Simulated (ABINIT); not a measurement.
## Dielectric calculation of Bi$_{2}$TeSe$_{2}$ (part 1 of 2)

The run: dielectric calculation of Bi$_{2}$TeSe$_{2}$ (5 atoms in the cell). Method and program: Kohn-Sham DFT of a periodic cell, PBEsol, JTH PAW PBE v2.0 sp (ABINIT 10.8.3).

The structure derives from an entry of the Crystallography Open Database. The run did not end well.

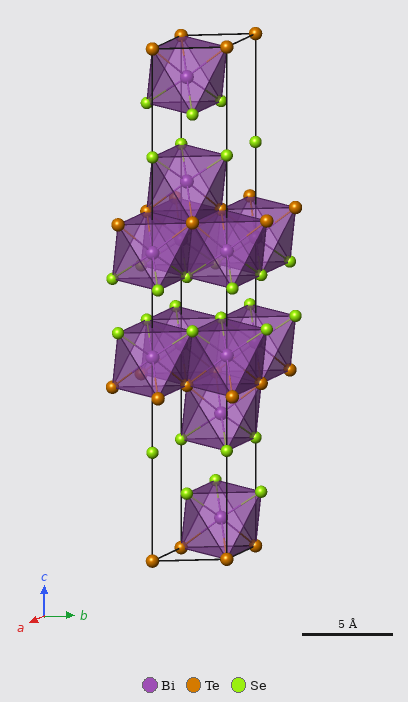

**Figure 1.** The structure (polyhedral view of the cell 3 times as large as that of the calculation, set on its symmetry axes, seen slightly off an axis; polyhedra are completed across the faces of the cell).

### Outcome

| quantity | value |
| --- | --- |
| outcome | stopped at the time limit |
| space group (tolerance 0.01 Å) | R-3m (166) |
| electrons treated | 28 |
| free energy | −1060.1280 eV |
| Fermi energy of the self-consistent step | −4.826 eV |
| pressure | 2.19 GPa |
| largest force (length of the vector) | 1.728 eV/Å |
| hardware | 1 thread of Arm Neoverse V2, 24 GiB of memory available, shared host |
| wall time | 30 min |
| peak memory | 0.66 GiB |

### What went wrong

The run was cut off by its time limit, so the output is incomplete.

### Input file
```
# Datasets
ndtset 3

# Pseudopotentials
pp_dirpath "./"
pseudos "Bi.GGA_PBE-JTH_sp.xml, Te.GGA_PBE-JTH.xml, Se.GGA_PBE-JTH.xml"

# Structure
acell 3*1.0 Angstrom
rprim
     2.0915000000     1.2075280880     9.7123333333
    -2.0915000000     1.2075280880     9.7123333333
     0.0000000000    -2.4150561760     9.7123333333
ntypat 3
znucl 83 52 34
natom 5
typat 1 1 2 3 3
xred
   0.6019400000   0.6019400000   0.6019400000
   0.3980600000   0.3980600000   0.3980600000
            0.0            0.0            0.0
   0.7884000000   0.7884000000   0.7884000000
   0.2116000000   0.2116000000   0.2116000000

# Plane-wave basis
ecut 15.0
pawecutdg 30.0

# k points
ngkpt 6 6 6
nshiftk 1
shiftk 0.0 0.0 0.0

# Exchange and correlation
ixc -116133

# Bands and occupations
nband 14
occopt 1

# SCF cycle
nstep 80
diemac 6.0

# Output
prteig 0
prtebands 0
prtwf 0
prtden 0
prtpot 0

# Dataset 1: ground state
kptopt1 1
tolvrs1 1.0e-11
prtwf1 1
tolwfr1 1.0e-15

# Dataset 2: derivatives of the wave functions by k
iscf2 -3
rfelfd2 2
rfdir2 1 1 1
getwfk2 1
kptopt2 2
nqpt2 1
qpt2 0.0 0.0 0.0
tolwfr2 1.0e-18
prtwf2 1

# Dataset 3: response at q = 0 to electric field
rfelfd3 3
rfdir3 1 1 1
getwfk3 1
getddk3 2
kptopt3 2
nqpt3 1
qpt3 0.0 0.0 0.0
tolvrs3 1.0e-9
```

Run as:
```bash
abinit run.abi > log 2>&1
```

### Log
```
.Version 10.8.3 of ABINIT
 DATASET    1 : space group R-3 m (#166); Bravais hR (rhombohedral)
================================================================================
 Values of the parameters that define the memory need for DATASET  1.
     intxc =       0    ionmov =       0      iscf =      17    lmnmax =       8
     lnmax =       4     mgfft =      72  mpssoang =       2    mqgrid =    3001
     natom =       5  nloc_mem =       2    nspden =       1   nspinor =       1
    nsppol =       1      nsym =      12    n1xccc =       1    ntypat =       3
    occopt =       1   xclevel =       2
       mpw =        2773          nfft =      373248          nkpt =          32
 PAW method is used; the additional fine FFT grid is defined by:
   mgfftf=        96    nfftf =    884736
================================================================================
================================================================================

 DATASET    2 : space group R-3 m (#166); Bravais hR (rhombohedral)
================================================================================
 Values of the parameters that define the memory need for DATASET  2 (RF).
     intxc =       0      iscf =      -3    lmnmax =       8     lnmax =       4
     mgfft =      72  mpssoang =       2    mqgrid =    3001     natom =       5
  nloc_mem =       2    nspden =       1   nspinor =       1    nsppol =       1
      nsym =      12    n1xccc =       1    ntypat =       3    occopt =       1
   xclevel =       2
      nfft =      373248          nkpt =         112
================================================================================
================================================================================

 DATASET    3 : space group R-3 m (#166); Bravais hR (rhombohedral)
================================================================================
 Values of the parameters that define the memory need for DATASET  3 (RF).
     intxc =       0      iscf =       7    lmnmax =       8     lnmax =       4
     mgfft =      72  mpssoang =       2    mqgrid =    3001     natom =       5
  nloc_mem =       2    nspden =       1   nspinor =       1    nsppol =       1
      nsym =      12    n1xccc =       1    ntypat =       3    occopt =       1
   xclevel =       2
      nfft =      373248          nkpt =         112
================================================================================
================================================================================

--------------------------------------------------------------------------------
------------- Echo of variables that govern the present computation ------------
--------------------------------------------------------------------------------
 -outvars: echo values of preprocessed input variables --------
            acell      1.8897261259E+00  1.8897261259E+00  1.8897261259E+00 Bohr
              amu      2.08980370E+02  1.27600000E+02  7.89600000E+01
           diemac      6.00000000E+00
             ecut      1.50000000E+01 Hartree
           getddk1          0
           getddk2          0
           getddk3          2
           getwfk1          0
           getwfk2          1
           getwfk3          1
             iscf1         17
             iscf2         -3
             iscf3          7
                       outvar_i_n : Printing only first  50 k-points.
              ixc     -116133
           jdtset        1    2    3
                       outvar_i_n : Printing only first  50 k-points.
           kptopt1          1
           kptopt2          2
           kptopt3          2
         kptrlatt        6    0    0      0    6    0      0    0    6
          kptrlen      4.74283463E+01
            natom           5
            nband1         14
            nband2         14
            nband3         14
           ndtset           3
            ngfft          72      72      72
          ngfftdg          96      96      96
             nkpt1         32
             nkpt2        112
             nkpt3        112
             nqpt1          0
             nqpt2          1
             nqpt3          1
            nstep          80
             nsym          12
           ntypat           3
        optdriver1          0
        optdriver2          1
        optdriver3          1
        pawecutdg      3.00000000E+01 Hartree
         pawxcdev           0
           prtden           0
        prtebands           0
           prteig           0
            prtwf1          1
            prtwf2          1
            prtwf3          0
           rfelfd1          0
           rfelfd2          2
           rfelfd3          3
            rprim      2.0915000000E+00  1.2075280880E+00  9.7123333333E+00
                      -2.0915000000E+00  1.2075280880E+00  9.7123333333E+00
                       0.0000000000E+00 -2.4150561760E+00  9.7123333333E+00
          spgroup         166
           tolvrs1     1.00000000E-11
           tolvrs2     0.00000000E+00
           tolvrs3     1.00000000E-09
           tolwfr1     1.00000000E-15
           tolwfr2     1.00000000E-18
           tolwfr3     0.00000000E+00
            typat      1  1  2  3  3
           useylm           1
                       outvars : Printing only first  50 k-points.
           xangst      3.6112307861E-17 -2.9407999714E-16  1.7538725780E+01
                      -1.5081450881E-16  5.9078107840E-17  1.1598274220E+01
                       0.0000000000E+00  0.0000000000E+00  0.0000000000E+00
                      -8.0956929527E-17  3.4602353249E-16  2.2971610800E+01
                       2.2206457202E-17 -1.9147962925E-17  6.1653892000E+00
            xcart      6.8242371631E-17 -5.5573065370E-16  3.3143388321E+01
                      -2.8499811746E-16  1.1164144385E-16  2.1917561809E+01
                       0.0000000000E+00  0.0000000000E+00  0.0000000000E+00
                      -1.5298642480E-16  6.5388970952E-16  4.3410053083E+01
                       4.1964122338E-17 -3.6184405796E-17  1.1650897048E+01
             xred      6.0194000000E-01  6.0194000000E-01  6.0194000000E-01
                       3.9806000000E-01  3.9806000000E-01  3.9806000000E-01
                       0.0000000000E+00  0.0000000000E+00  0.0000000000E+00
                       7.8840000000E-01  7.8840000000E-01  7.8840000000E-01
                       2.1160000000E-01  2.1160000000E-01  2.1160000000E-01
            znucl       83.00000   52.00000   34.00000

================================================================================

 chkinp: Checking input parameters for consistency, jdtset=   1.

 chkinp: Checking input parameters for consistency, jdtset=   2.

 chkinp: Checking input parameters for consistency, jdtset=   3.

================================================================================
== DATASET  1 ==================================================================

--- !DatasetInfo
iteration_state: {dtset: 1, }
dimensions: {natom: 5, nkpt: 32, mband: 14, nsppol: 1, nspinor: 1, nspden: 1, mpw: 2773, }
cutoff_energies: {ecut:  15.0, pawecutdg:  30.0, }
electrons: {nelect:   2.80000000E+01, charge:   0.00000000E+00, occopt:   1.00000000E+00, tsmear:   1.00000000E-02, }
meta: {optdriver: 0, ionmov: 0, optcell: 0, iscf: 17, paral_kgb: 0, }
...

 Real(R)+Recip(G) space primitive vectors, cartesian coordinates (Bohr,Bohr^-1):
 R(1)=  3.9523622  2.2818974 18.3536500  G(1)=  0.1265066  0.0730386  0.0181617
 R(2)= -3.9523622  2.2818974 18.3536500  G(2)= -0.1265066  0.0730386  0.0181617
 R(3)=  0.0000000 -4.5637948 18.3536500  G(3)=  0.0000000 -0.1460773  0.0181617
 Unit cell volume ucvol=  9.9317675E+02 bohr^3
 Angles (23,13,12)=  2.41252721E+01  2.41252721E+01  2.41252721E+01 degrees

 Coarse grid specifications (used for wave-functions):

 getcut: wavevector=  0.0000  0.0000  0.0000  ngfft=  72  72  72
         ecut(hartree)=     15.000   => boxcut(ratio)=   2.18373

 Fine grid specifications (used for densities):

 getcut: wavevector=  0.0000  0.0000  0.0000  ngfft=  96  96  96
         ecut(hartree)=     30.000   => boxcut(ratio)=   2.05884

--- Pseudopotential description ------------------------------------------------
- pspini: atom type   1  psp file is ./Bi.GGA_PBE-JTH_sp.xml
 Pseudopotential format is: paw10
 basis_size (lnmax)=  4 (lmn_size=  8), orbitals=   0   0   1   1
 Spheres core radius: rc_sph= 2.90574018
 Shapefunction is SIN type: shapef(r)=[sin(pi*r/rshp)/(pi*r/rshp)]**2
 Radius for shape functions =  2.20555141
 Compensation charge density is not taken into account in XC energy/potential

- pspini: atom type   2  psp file is ./Te.GGA_PBE-JTH.xml
 Pseudopotential format is: paw10
 basis_size (lnmax)=  4 (lmn_size=  8), orbitals=   0   0   1   1
 Spheres core radius: rc_sph= 2.31107438
 Shapefunction is SIN type: shapef(r)=[sin(pi*r/rshp)/(pi*r/rshp)]**2
 Radius for shape functions =  2.10488624
 Compensation charge density is not taken into account in XC energy/potential

- pspini: atom type   3  psp file is ./Se.GGA_PBE-JTH.xml
 Pseudopotential format is: paw10
 basis_size (lnmax)=  4 (lmn_size=  8), orbitals=   0   0   1   1
 Spheres core radius: rc_sph= 2.21132333
 Shapefunction is BESSEL type: shapef(r,l)=aa(1,l)*jl(q(1,l)*r)+aa(2,l)*jl(q(2,l)*r)
 Radius for shape functions =  2.00656599
 Compensation charge density is not taken into account in XC energy/potential

   1.09190357E+04                                ecore*ucvol(ha*bohr**3)
--------------------------------------------------------------------------------

================================================================================

--- !BeginCycle
iteration_state: {dtset: 1, }
solver: {iscf: 17, nstep: 80, nline: 4, wfoptalg: 10, }
tolerances: {tolwfr: 1.00E-15, tolvrs: 1.00E-11, }
...
```
